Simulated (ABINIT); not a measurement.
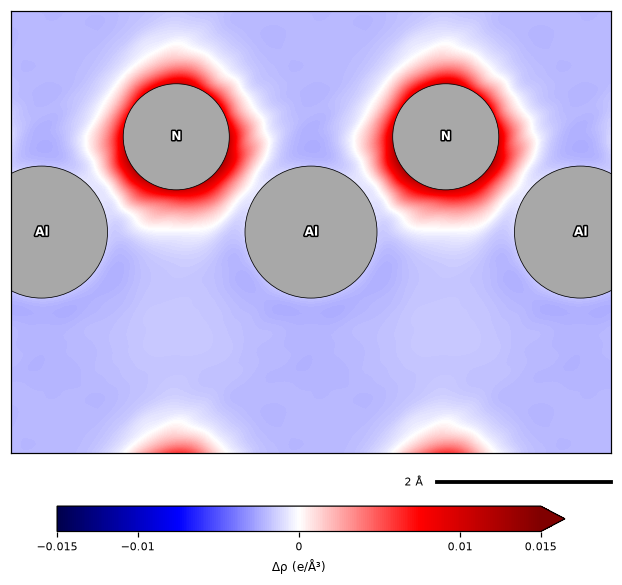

AlN. Difference of the valence pseudo-densities of two functionals at the same geometry, on the (011̄) plane of the calculation cell: one of PBE and PBEsol less the other.

Both computed with ABINIT (plane waves, pseudopotentials), on the same k-point mesh. Grey discs cover the atomic cores.

```yaml
crystal:
  lattice:
    - [0.00000, 2.18399, 2.18399]
    - [2.18399, 0.00000, 2.18399]
    - [2.18399, 2.18399, 0.00000]
  atoms:
    - { symbol: Al, position: [0.00000, 0.00000, 0.00000] }
    - { symbol: N, position: [0.25000, 0.25000, 0.25000] }
```

**Which was subtracted from which, and what does the map show?**

It is PBE less PBEsol. Against PBEsol, PBE gives more density around N (+0.005 e/Å³ on average at 0.8 Å from the nucleus).

Wall time of the runs with 2 atoms in the input: PBEsol band structure, 53 s; PBE band structure, 73 s. They ran on one thread of Arm Neoverse V1. Each time covers all that its run computed. The hosts were shared, so the times are rough.
